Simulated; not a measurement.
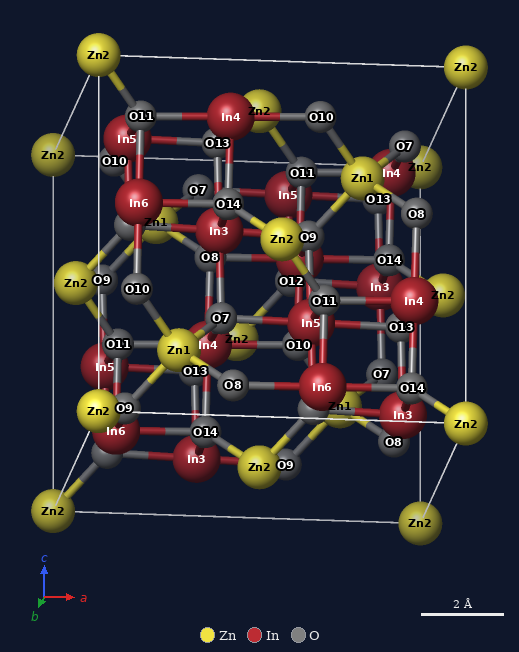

This is a crystal of ZnIn₂O₄ (set up in Fd-3m). The picture is a ball-and-stick view of the conventional cell (4 times the calculation's cell), seen from a free direction. Lengths and directions refer to the drawn axes.

The calculation used DFT PBE, scalar-relativistic, plane waves, PAW. Set-up: plane-wave cutoff 420 eV; k-point mesh 6 × 6 × 6; occupations gaussian; smearing width 0.02 eV; no spin polarisation.

Now this is done to it. The volume is changed by −9.0 %. The atoms are relaxed in that cell.

The input:
```yaml
crystal:
  lattice:
    - [0.0, 4.3822299384, 4.3822299384]
    - [4.3822299384, 0.0, 4.3822299384]
    - [4.3822299384, 4.3822299384, 0.0]
  atoms:
    - { symbol: Zn, position: [0.25, 0.25, 0.25] }
    - { symbol: Zn, position: [0.0, 0.0, 0.0] }
    - { symbol: In, position: [0.625, 0.625, 0.125] }
    - { symbol: In, position: [0.625, 0.125, 0.625] }
    - { symbol: In, position: [0.125, 0.625, 0.625] }
    - { symbol: In, position: [0.625, 0.625, 0.625] }
    - { symbol: O, position: [0.3800366661, 0.3800366661, 0.3800366661] }
    - { symbol: O, position: [0.8598900017, 0.3800366661, 0.3800366661] }
    - { symbol: O, position: [0.3800366661, 0.8598900017, 0.3800366661] }
    - { symbol: O, position: [0.3800366661, 0.3800366661, 0.8598900017] }
    - { symbol: O, position: [0.8699633339, 0.8699633339, 0.3901099983] }
    - { symbol: O, position: [0.8699633339, 0.3901099983, 0.8699633339] }
    - { symbol: O, position: [0.8699633339, 0.8699633339, 0.8699633339] }
    - { symbol: O, position: [0.3901099983, 0.8699633339, 0.8699633339] }
basis:
  ecutwfc: 420
kpoints:
  mp_grid: { grid: [6, 6, 6] }
hamiltonian:
  xc: pbe
scf:
  occupations: { method: gaussian, width: 0.02 }
output:
  forces: true
  stress: true
  eigenvalues: true
relax:
  adjacent_minimum: "off"
  f_tol: 0.01
  max_steps: 30
```

Command:
```bash
dft run input.yaml --threads 4 --pin off --max-ram 10240MiB --backend cpu --events-out ev --progress --plain --runs-dir out
```

What is the effect?

Answer. Energy change: +53.3 meV per atom. The pressure goes from 0.0 to 15.7 GPa. The drawn cell changes as follows: a = b = c 9.044 → 8.764 Å (−3.1 %); the volume changes by −9.0 %. The largest moves relative to the cell, 0.024 Å, are those of 8 atoms (O7, O8, O9, O10 and others). O13 goes along [1 1 1]. Zn and In stay in place. Among the bonded contacts that change: O–Zn 2.054 → 1.966 Å, In–O 2.207 → 2.152 Å. The space group stays Fd-3m (No. 227).

The changed structure in the same view:

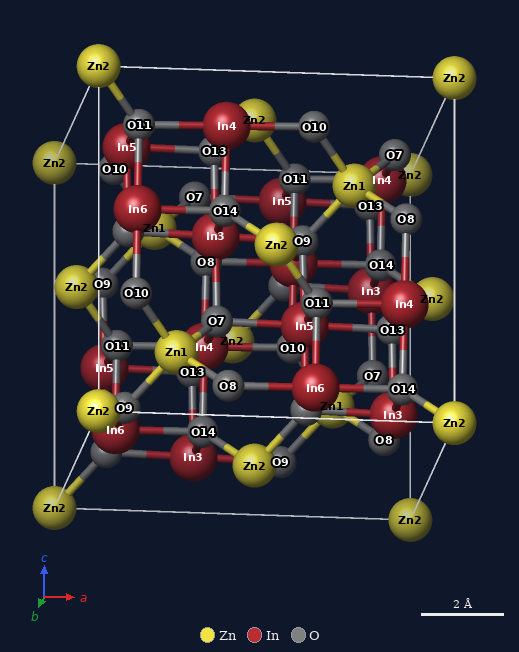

Wall time of the runs with 14 atoms in the input: PBE relaxation, 36 s; PBE single point, 67 s. They ran on 4 threads of AMD EPYC (Zen 3). Each time covers all that its run computed. The hosts were shared with other jobs. The program was a development build.
